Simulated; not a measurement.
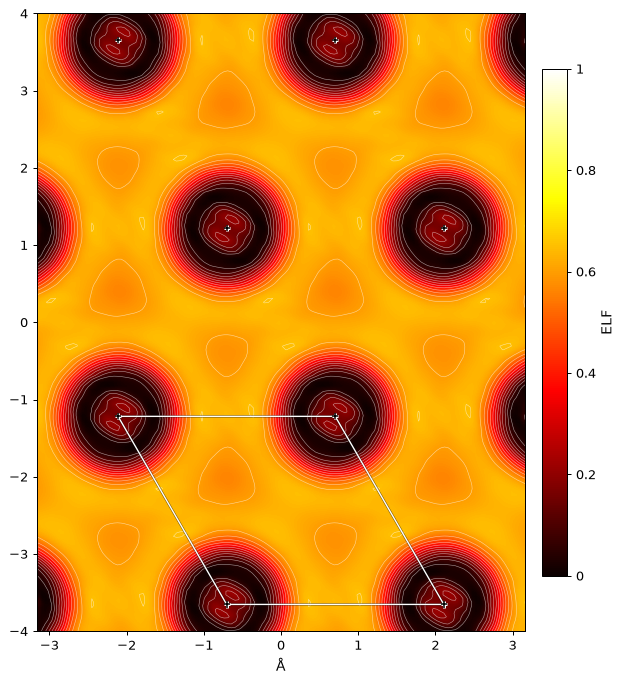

The electron localisation function on a plane through atoms (crosses mark nuclei in the plane).

These are results of Kohn-Sham DFT of a periodic cell, r2SCAN, built-in PAW, not measurements.

Candidates:
A. NbPd3, a = 3.87 Å, b = 3.87 Å, c = 7.96 Å, α = 90.00°, β = 90.00°, γ = 90.00°. Space group I4/mmm; computed pressure about 6 GPa in this cell.
B. CuAu, a = 2.83 Å, b = 2.83 Å, c = 3.71 Å, α = 90.00°, β = 90.00°, γ = 90.00°. Space group P4/mmm; computed pressure about −3 GPa in this cell.
C. Al, a = 2.81 Å, b = 2.81 Å, c = 4.87 Å, α = 90.00°, β = 90.00°, γ = 120.00°. Space group P6₃/mmc; a cell that goes back to a database of computed crystals (as listed there, or changed since), not necessarily the ambient phase.

Question: Which candidate gave the map?

Answer: Candidate C: Al on the (001) plane of the conventional cell, which holds Al. Al–Al (2.81 Å): the ELF peaks at about 0.65 between the atoms.

Wall time of the runs: r2SCAN band structure (2 atoms), 1.5 s; r2SCAN single point (2 runs, 2 to 4 atoms), 3.6 to 25 s each. They ran on 2 threads of Arm Neoverse V1 or Arm Neoverse V2. The times give a sense of scale, and aren't a controlled comparison. The hosts were shared, so the times are rough. The program was a development build.
